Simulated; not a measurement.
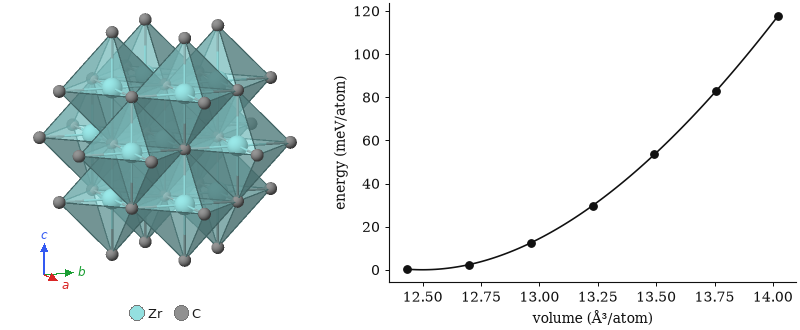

Plotted: energy against volume for ZrC, space group Fm-3m (No. 225). The conventional cell is drawn beside the plot.

Starting cell:
```
CELL_PARAMETERS angstrom
0.00000 2.36500 2.36500
2.36500 0.00000 2.36500
2.36500 2.36500 0.00000
ATOMIC_POSITIONS crystal
Zr 0.50000 0.50000 0.50000
C 0.00000 0.00000 0.00000
```

Calculation: plane-wave DFT, no spin polarisation; energies at scaled volumes of the given cell, shape and fractions fixed, counted from the fit's minimum, third-order Birch-Murnaghan fit. Level: LDA.

- k mesh: 10×10×10
- occupations: Fermi–Dirac
- smearing width: 0.05 eV
- potentials: built-in PAW
- wave cutoff: 420 eV
- density cutoff: 1680 eV

This calculation gives: equilibrium volume 12.50 Å³/atom and bulk modulus 247 GPa.

Now the level changes from LDA to r2SCAN. The second calculation uses wave cutoff 500.0 eV. Predict the effect.

The equilibrium volume rises from 12.50 to 13.07 Å³/atom (+4.6 %) and the bulk modulus falls from 247 to 229 GPa (−7.3 %).

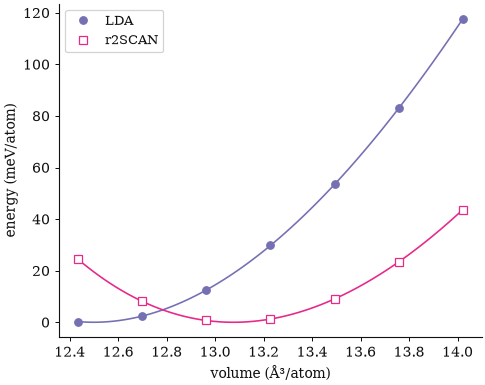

The two results together.

V0 and the bulk modulus come from third-order Birch–Murnaghan fits.

Wall times with 2 atoms in the input: LDA single point (7 runs), 0.54 to 1 s each; r2SCAN single point (7 runs), 1.2 to 1.7 s each; LDA equation of state, 4.5 s; r2SCAN equation of state, 9.7 s. They ran on 2 threads of Arm Neoverse V2. This isn't a like-for-like benchmark. The hosts were shared with other jobs. The program was a development build.
